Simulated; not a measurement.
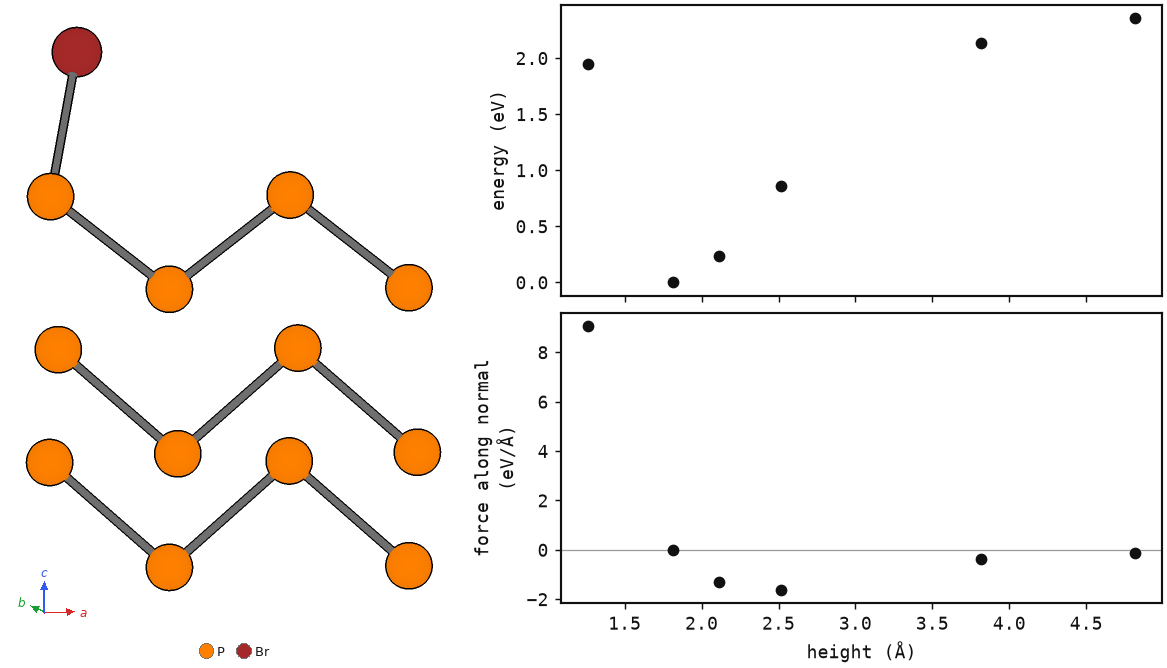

Plotted: energy and force along normal against height for Br lifted off a slab of content P₁₂. The slab (repeated in the plane, vacuum cut away) is drawn beside the plot.

Starting cell:
```xyz
13
Lattice="6.6450 0.0000 0.0000 -1.6613 5.0958 0.0000 0.0000 0.0000 24.6511" Properties=species:S:1:pos:R:3 pbc="T T T"
P     1.6612    4.0116    8.4999
P     4.9837    4.0116    8.4999
P     0.0000    4.0116    9.9842
P     3.3225    4.0116    9.9842
P     1.6612    1.0842   10.5835
P     4.9837    1.0842   10.5835
P    -0.0002    0.9774   12.0751
P     3.3223    0.9774   12.0751
P     1.6560    3.8829   12.4286
P     4.9785    3.8829   12.4286
P    -0.0067    3.5093   13.8039
P     3.3158    3.5093   13.8039
Br    0.4086    4.7833   15.6187
```

Method: energy and normal force of an adatom against its height over the highest atom of the given rigid slab, above the lowest point of a coarse grid of places, energies count from that point, plane waves with PAW datasets, Γ-centred k mesh. Level: PBE with D3(BJ), no spin polarisation.

- wave cutoff: 420 eV
- k mesh: 5×6×1
- occupations: Gaussian
- smearing width: 0.1 eV
- boundary: dipole corrected
- adsorbate: Br

The points at height 1.515 Å and 3.015 Å are left out of the plot. What values does the calculation give there?

```
height (Å)  energy (eV)  force along normal (eV/Å)
     1.515        0.445                        3.4
     3.015        1.581                       -1.1
```

Limits of the calculation: no spin polarisation, a magnetic state may lie lower; without spin the lifted atom lies too high; xc potential rough in thin density.

Wall time of the runs with 13 atoms in the input: PBE+D3(BJ) single point (7 runs), 16 to 35 s each; PBE+D3(BJ) relaxation, 51 s. They ran on 2 threads of Intel Xeon 6975P-C (Granite Rapids). Launch command: `dft run input.yaml --threads 2 --pin off --max-ram 5120MiB --backend cpu --events-out ev --progress --plain --runs-dir out`. This isn't a like-for-like benchmark. The hosts were shared with other jobs. The program was a development build.
